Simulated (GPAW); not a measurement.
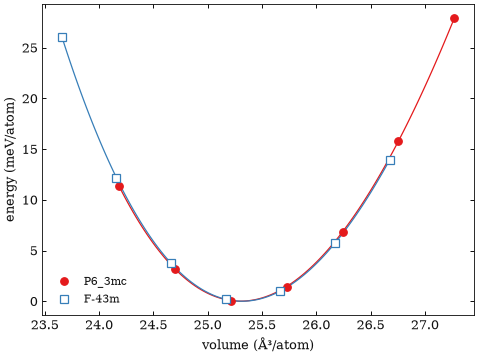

Plotted: energy against volume, with one curve for each structure, for InP. Each energy curve has its own zero, so the curves don't rank the structures.

Calculation (GPAW 26.7.0): PAW DFT in plane waves, on a grid or in atomic orbitals, no spin polarisation; energies at scaled volumes of the given cell, shape and fractions fixed, counted from the fit's minimum, third-order Birch-Murnaghan fit. Level: PBEsol.

```
       setting                                                value
   occupations                                          Fermi–Dirac
smearing width                                              0.05 eV
    potentials  PAW data sets made by gpaw setup for the functional
   wave cutoff                                               600 eV
```

Settings that differ: P6_3mc: k mesh 6×6×3; F-43m: k mesh 6×6×6.

Give the values behind the plot as a table.

P6_3mc:
```json
{"volume (Å³/atom)": "24.18", "energy (meV/atom)": "11.34"}
{"volume (Å³/atom)": "24.70", "energy (meV/atom)": "3.18"}
{"volume (Å³/atom)": "25.21", "energy (meV/atom)": "0.07"}
{"volume (Å³/atom)": "25.73", "energy (meV/atom)": "1.45"}
{"volume (Å³/atom)": "26.24", "energy (meV/atom)": "6.85"}
{"volume (Å³/atom)": "26.76", "energy (meV/atom)": "15.81"}
{"volume (Å³/atom)": "27.27", "energy (meV/atom)": "27.94"}
```

F-43m:
```json
{"volume (Å³/atom)": "23.66", "energy (meV/atom)": "26.10"}
{"volume (Å³/atom)": "24.16", "energy (meV/atom)": "12.19"}
{"volume (Å³/atom)": "24.66", "energy (meV/atom)": "3.73"}
{"volume (Å³/atom)": "25.17", "energy (meV/atom)": "0.18"}
{"volume (Å³/atom)": "25.67", "energy (meV/atom)": "1.02"}
{"volume (Å³/atom)": "26.17", "energy (meV/atom)": "5.75"}
{"volume (Å³/atom)": "26.68", "energy (meV/atom)": "13.96"}
```

Keep in mind: the atomic fractions, and in a volume scan the shape, are frozen while scaling, which makes layered, chain and framework solids too stiff.

Timing: of two timed runs behind this (PBEsol equation of state; inputs of 2 to 4 atoms), the shorter took 33 s of wall time and the longer 3.4 min, on one thread of Intel Xeon 6975P-C (Granite Rapids) or Intel Xeon Platinum 8375C (Ice Lake). The hosts were shared with other jobs.
